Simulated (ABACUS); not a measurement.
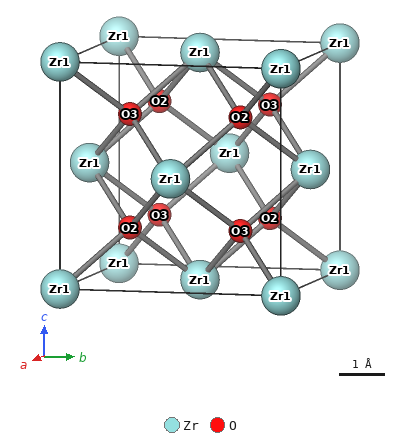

Figure 1. The input geometry (ball-and-stick view of the cell 4 times as large as that of the calculation, set on its symmetry axes, seen slightly off an axis; atoms are numbered from 1 in the order of the input). An atom can appear more than once, as a periodic image. Near neighbours in the periodic cell (some may lie outside the picture): Zr has 8 O at 2.20 Å; O has 4 Zr at 2.20 Å.

**Electronic-structure run, with input and output: ZrO$_{2}$ (part 1 of 2)**

System: ZrO$_{2}$ (Fm-3m, 3 atoms in the cell).
Method: Kohn-Sham DFT of a periodic cell, PBE, spin-orbit coupling, PseudoDojo NC FR 0.4 PBE standard, no spin polarisation (ABACUS 3.10.1).

The structure derives from a Materials Project entry. It belongs to a series of runs on one base structure; here: bands on the converged density.

**Input file**
```
INPUT_PARAMETERS
suffix              ZrO2
calculation         nscf
basis_type          lcao
pseudo_dir          ./
orbital_dir         ./
symmetry            -1
dft_functional      pbe
ecutwfc             100.0
pseudo_rcut         7
nspin               4
nbands              44
ks_solver           genelpa
smearing_method     fd
smearing_sigma      0.00367493
scf_thr             1e-07
scf_nmax            100
mixing_type         broyden
mixing_beta         0.4
noncolin            0
lspinorb            1
init_chg            file
out_band            1
```

**File STRU**
```
ATOMIC_SPECIES
Zr 91.2240 Zr.upf
O 15.9990 O.upf

NUMERICAL_ORBITAL
Zr_confined-atom_8au_3s2p2d1f.orb
O_confined-atom_6au_2s2p1d.orb

LATTICE_CONSTANT
1.8897261246

LATTICE_VECTORS
0.0000000000 2.5450727058 2.5450727058
2.5450727058 0.0000000000 2.5450727058
2.5450727058 2.5450727058 0.0000000000

ATOMIC_POSITIONS
Cartesian

Zr
0.0
1
0.0000000000 0.0000000000 0.0000000000 1 1 1

O
0.0
2
3.8176090587 3.8176090587 3.8176090587 1 1 1
1.2725363529 1.2725363529 1.2725363529 1 1 1
```

**File KPT**
```
K_POINTS
12
Line
0.00000000 0.00000000 0.00000000 10 // G
0.50000000 0.00000000 0.50000000 10 // X
0.50000000 0.25000000 0.75000000 10 // W
0.37500000 0.37500000 0.75000000 10 // K
0.00000000 0.00000000 0.00000000 10 // G
0.50000000 0.50000000 0.50000000 10 // L
0.62500000 0.25000000 0.62500000 10 // U
0.50000000 0.25000000 0.75000000 10 // W
0.50000000 0.50000000 0.50000000 10 // L
0.37500000 0.37500000 0.75000000 1 // K
0.62500000 0.25000000 0.62500000 10 // U
0.50000000 0.00000000 0.50000000 1 // X
```

Launched with:
```bash
OMP_NUM_THREADS=1 mpirun -np 4 abacus > log
```

**What the program printed**
```
ABACUS v3.10.1

               Atomic-orbital Based Ab-initio Computation at UStc

 ------------------------------------------------------------------------------------

 READING GENERAL INFORMATION
                           global_out_dir = OUT.ZrO2/
                           global_in_card = INPUT
                               pseudo_dir = ./
                              orbital_dir = ./
                                    DSIZE = 4
                                    GSIZE = 1

 READING UNITCELL INFORMATION
                                    ntype = 2
                  lattice constant (Bohr) = 1.88973
              lattice constant (Angstrom) = 1

 READING ATOM TYPE 1
                               atom label = Zr
                      L=0, number of zeta = 3
                      L=1, number of zeta = 2
                      L=2, number of zeta = 2
                      L=3, number of zeta = 1
             number of atom for this type = 1
               magnetization of element 1 = [ 0, 0, 0 ]

 READING ATOM TYPE 2
                               atom label = O
                      L=0, number of zeta = 2
                      L=1, number of zeta = 2
                      L=2, number of zeta = 1
             number of atom for this type = 2
               magnetization of element 2 = [ 0, 0, 0 ]

                        TOTAL ATOM NUMBER = 3
CARTESIAN COORDINATES ( UNIT =       1.889726124600 Bohr ).
    atom                   x                   y                   z     mag                  vx                  vy                  vz
tauc_Zr1            0.0000000000        0.0000000000        0.0000000000  0.0000        0.0000000000        0.0000000000        0.0000000000
tauc_O1            3.8176090587        3.8176090587        3.8176090587  0.0000        0.0000000000        0.0000000000        0.0000000000
tauc_O2            1.2725363529        1.2725363529        1.2725363529  0.0000        0.0000000000        0.0000000000        0.0000000000

                          Volume (Bohr^3) = 222.499
                             Volume (A^3) = 32.9708

 Lattice vectors: (Cartesian coordinate: in unit of a_0)
                   +0            +2.54507            +2.54507
             +2.54507                  +0            +2.54507
             +2.54507            +2.54507                  +0
 Reciprocal vectors: (Cartesian coordinate: in unit of 2 pi/a_0)
            -0.196458           +0.196458           +0.196458
            +0.196458           -0.196458           +0.196458
            +0.196458           +0.196458           -0.196458
 The esolver type has been set to : ksdft_lcao

                PAO radial cut off (Bohr) = 7

 Read in pseudopotential file is Zr.upf
                     pseudopotential type = NC
          exchange-correlation functional = PBE
                 nonlocal core correction = 1
                        valence electrons = 12
                                     lmax = 2
                           number of zeta = 6
                     number of projectors = 10
                           L of projector = 0
                           L of projector = 0
                           L of projector = 1
                           L of projector = 1
                           L of projector = 1
                           L of projector = 1
                           L of projector = 2
                           L of projector = 2
                           L of projector = 2
                           L of projector = 2
                PAO radial cut off (Bohr) = 7

 Read in pseudopotential file is O.upf
                     pseudopotential type = NC
          exchange-correlation functional = PBE
                 nonlocal core correction = 1
                        valence electrons = 6
                                     lmax = 2
                           number of zeta = 3
                     number of projectors = 8
                           L of projector = 0
                           L of projector = 0
                           L of projector = 1
                           L of projector = 1
                           L of projector = 1
                           L of projector = 1
                           L of projector = 2
                           L of projector = 2
     initial pseudo atomic orbital number = 36

 SETUP THE ELECTRONS NUMBER
            electron number of element Zr = 12
      total electron number of element Zr = 12
             electron number of element O = 6
       total electron number of element O = 12
            AUTOSET number of electrons:  = 24
                           occupied bands = 24
                                   NLOCAL = 104
                                   NBANDS = 44
                                   NBANDS = 44
                                   NLOCAL = 104

%%%%%%%%%%%%%%%%%%%%%%%%%%%%%%%%%%%%%%%%%%%%%%%%%%%%%%%%%%%%%%%%%%%%%%%%%%%%%%%%%%%%%%%%%%%%%%%%%%%%%%%%%%
 Warning: the number of valence electrons in pseudopotential > 4 for Zr: [Kr] 4d2 5s2
 Pseudopotentials with additional electrons can yield (more) accurate outcomes, but may be less efficient.
 If you're confident that your chosen pseudopotential is appropriate, you can safely ignore this warning.
%%%%%%%%%%%%%%%%%%%%%%%%%%%%%%%%%%%%%%%%%%%%%%%%%%%%%%%%%%%%%%%%%%%%%%%%%%%%%%%%%%%%%%%%%%%%%%%%%%%%%%%%%%

 SETUP THE PLANE WAVE BASIS
 energy cutoff for charge/potential (unit:Ry) = 400
            fft grid for charge/potential = [ 45, 45, 45 ]
                        fft grid division = [ 3, 3, 3 ]
        big fft grid for charge/potential = [ 15, 15, 15 ]
                                     nbxx = 900
                                     nrxx = 24300

 SETUP PLANE WAVES FOR CHARGE/POTENTIAL
                    number of plane waves = 30155
                         number of sticks = 1285

 PARALLEL PW FOR CHARGE/POTENTIAL
     PROC   COLUMNS(POT)             PW
        1            320           7539
        2            321           7539
        3            322           7538
        4            322           7539
 --------------- sum -------------------
        4           1285          30155
                            number of |g| = 307
                                  max |g| = 36.1256
                                  min |g| = 0.115787

----------- Double Check Mixing Parameters Begin ------------
mixing_type: broyden
mixing_beta: 0.4
mixing_gg0: 1
mixing_gg0_min: 0.1
mixing_beta_mag: 1.6
mixing_gg0_mag: 0
mixing_ndim: 8
----------- Double Check Mixing Parameters End ------------

 SETUP K-POINTS
                                    nspin = 4
                                   nkstot = 102
K-POINTS DIRECT COORDINATES
 KPOINTS    DIRECT_X    DIRECT_Y    DIRECT_Z  WEIGHT
       1  0.00000000  0.00000000  0.00000000  1.0000
       2  0.05000000  0.00000000  0.05000000  1.0000
       3  0.10000000  0.00000000  0.10000000  1.0000
       4  0.15000000  0.00000000  0.15000000  1.0000
       5  0.20000000  0.00000000  0.20000000  1.0000
       6  0.25000000  0.00000000  0.25000000  1.0000
       7  0.30000000  0.00000000  0.30000000  1.0000
       8  0.35000000  0.00000000  0.35000000  1.0000
       9  0.40000000  0.00000000  0.40000000  1.0000
      10  0.45000000  0.00000000  0.45000000  1.0000
      11  0.50000000  0.00000000  0.50000000  1.0000
      12  0.50000000  0.02500000  0.52500000  1.0000
      13  0.50000000  0.05000000  0.55000000  1.0000
      14  0.50000000  0.07500000  0.57500000  1.0000
      15  0.50000000  0.10000000  0.60000000  1.0000
      16  0.50000000  0.12500000  0.62500000  1.0000
      17  0.50000000  0.15000000  0.65000000  1.0000
      18  0.50000000  0.17500000  0.67500000  1.0000
      19  0.50000000  0.20000000  0.70000000  1.0000
      20  0.50000000  0.22500000  0.72500000  1.0000
      21  0.50000000  0.25000000  0.75000000  1.0000
      22  0.48750000  0.26250000  0.75000000  1.0000
      23  0.47500000  0.27500000  0.75000000  1.0000
      24  0.46250000  0.28750000  0.75000000  1.0000
      25  0.45000000  0.30000000  0.75000000  1.0000
      26  0.43750000  0.31250000  0.75000000  1.0000
      27  0.42500000  0.32500000  0.75000000  1.0000
      28  0.41250000  0.33750000  0.75000000  1.0000
      29  0.40000000  0.35000000  0.75000000  1.0000
      30  0.38750000  0.36250000  0.75000000  1.0000
[... 72 further k points ...]

           k-point number in this process = 102
       minimum distributed K point number = 102

[... K-POINTS CARTESIAN COORDINATES: 102 rows ...]

[... K-POINTS DIRECT COORDINATES: 102 rows ...]

 SETUP PLANE WAVES FOR WAVE FUNCTIONS
     energy cutoff for wavefunc (unit:Ry) = 100
              fft grid for wave functions = [ 45, 45, 45 ]
                    number of plane waves = 4645
                         number of sticks = 367

 PARALLEL PW FOR WAVE FUNCTIONS
     PROC   COLUMNS(POT)             PW
        1             91           1161
        2             92           1161
        3             92           1161
        4             92           1162
 --------------- sum -------------------
        4            367           4645

 SET NONLOCAL PSEUDOPOTENTIAL PROJECTORS
 SET NONLOCAL PSEUDOPOTENTIAL PROJECTORS
 max number of nonlocal projetors among all species is 10

 -------------------------------------------
 NONSELF-CONSISTENT
 -------------------------------------------

 SETUP SEARCHING RADIUS FOR PROGRAM TO SEARCH ADJACENT ATOMS
                  longest orb rcut (Bohr) = 8
   longest nonlocal projector rcut (Bohr) = 1.58
                     search radius (Bohr) = 19.2
              searching radius is (Bohr)) = 19.2
         searching radius unit is (Bohr)) = 1.89
                         PeriodicBoundary = 1
                        Radius(unit:lat0) = 10.1
                                   glayer = [ 5, 5, 5 ]
                             glayer_minus = [ 4, 4, 4 ]

Find the coordinate range of the input atom(unit:lat0).
                                  min_tau = [ -20.4, -20.4, -20.4 ]
                                  max_tau = [ 24.2, 24.2, 24.2 ]
                                BoxNumber = [ 9, 9, 9 ]

 SETUP EXTENDED REAL SPACE GRID FOR GRID INTEGRATION
                          real space grid = [ 45, 45, 45 ]
                 big cell numbers in grid = [ 15, 15, 15 ]
             meshcell numbers in big cell = [ 3, 3, 3 ]
                        extended fft grid = [ 22, 22, 22 ]
                dimension of extened grid = [ 60, 60, 60 ]
                            UnitCellTotal = 125
              Atom number in sub-FFT-grid = 3
    Local orbitals number in sub-FFT-grid = 104
                                ParaV.nnr = 176808
                                 init_chg = file
 try to read charge from file
 Read in the charge density: OUT.ZrO2//ZrO2-CHARGE-DENSITY.restart

 LCAO ALGORITHM --------------- ION=   1  ELEC=   1--------------------------------
[... levels at 102 k points of this process ...]

total magnetism (Bohr mag/cell)	1.67955e-14	1.87033e-14	-1.07017e-13
       absolute magnetism (Bohr mag/cell) = 5.09004e-13

 Density error is 0.00000000000
----------------------------------------------------------
     Energy           Rydberg                 eV
----------------------------------------------------------
 E_KohnSham     -167.7416626132      -2282.2424035329
 E_KS(sigma->0) -167.7416626132      -2282.2424035329
 E_Harris       -167.7416626132      -2282.2424035329
 E_band         -4.3360202942        -58.9945826443
 E_one_elec     -22.5287168866       -306.5189182871
 E_Hartree      26.8590959796        365.4367484517
 E_xc           -36.9487300786       -502.7132629329
 E_Ewald        -135.1233116276      -1838.4469707646
 E_entropy(-TS) -0.0000000000        -0.0000000000
 E_descf        0.0000000000         0.0000000000
 E_exx          0.0000000000         0.0000000000
 E_Fermi        1.0206454382         13.8865935974
```
